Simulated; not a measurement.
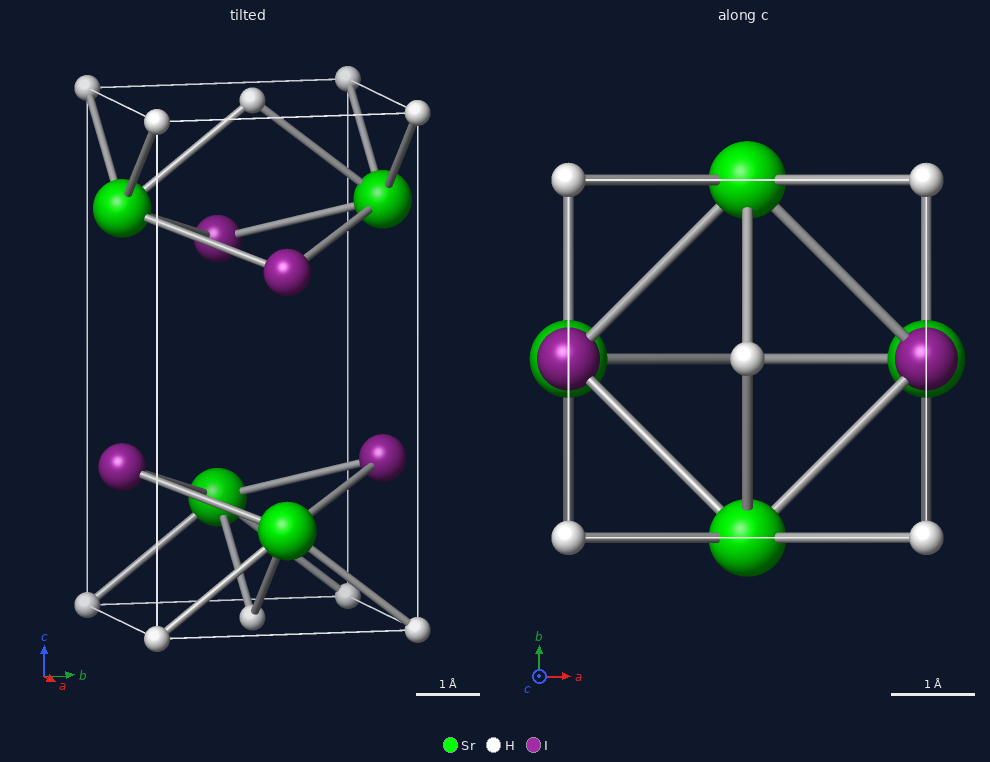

Crystal structure, ball-and-stick style, seen slightly off an axis and along the c axis. The frame is the conventional unit cell; atoms at its boundary are shown with their periodic copies. Cell: a = 4.35 Å, b = 4.35 Å, c = 8.40 Å, α = 90.00°, β = 90.00°, γ = 90.00°.

Shown is a structure as deposited in the Crystallography Open Database, scaled to 98.4 % of the listed volume, as it stood before any relaxation. It went into a calculation with the program.

**Caption:**

This is SrHI. Space group P4/nmm (No. 129), lattice primitive tetragonal. In terms of structure types, this is PbFCl type. There are 6 atoms in the cell: 2 Sr, 2 H, 2 I. Each Sr is bonded to four H and four I (about 2.7 Å to H, 3.2 Å to I). H is coordinated by four Sr in a tetrahedral arrangement at about 2.7 Å. Each I atom has four Sr at about 3.2 Å around it. The contacts within bonding distance build SrHI layers parallel to (001).

Results below were computed with DFT, PAW plane waves, PBE; the settings were plane waves up to 420 eV, Brillouin-zone sampling on a 6×6×3 mesh, cold smearing of 0.021 eV, no spin polarisation.

**Does it come out as a metal, or with a gap?**

A semiconductor at this level, with a gap of 2.30 eV on the k-mesh.

**Give the Bader charge of each element.**

Sr +1.47 e; H -0.69 e; I -0.78 e.

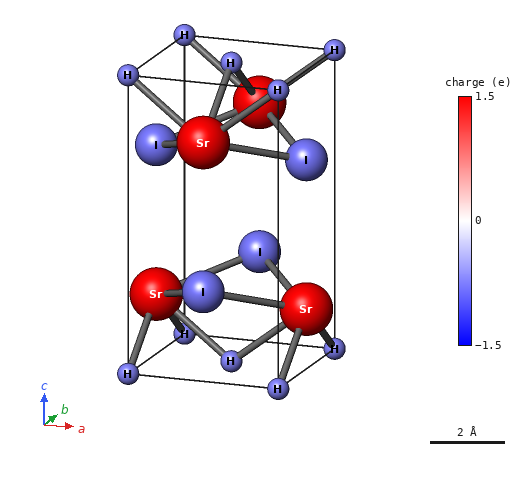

The atoms coloured by those charges. The run's cell of 6 atoms is drawn.

**Does this geometry sit at a stationary point of the energy?**

No. The largest force is 1.79 eV/Å, on Sr. The pressure is 1.8 GPa. The stress isn't hydrostatic: its largest component is 3.4 GPa in size.

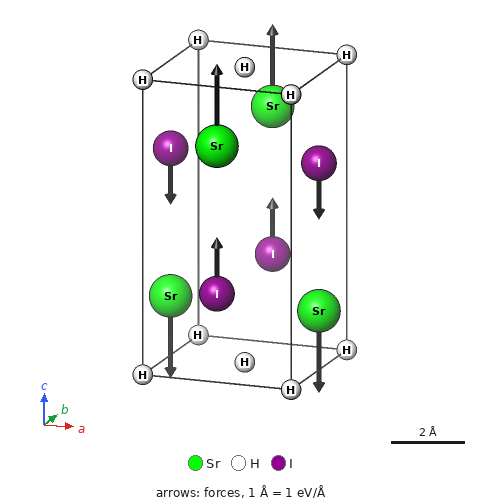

The forces as arrows. The run's cell of 6 atoms is drawn.

The run behind this (6 atoms in its input) took 61 s of wall time on one thread (processor not recorded). The program was a development build.
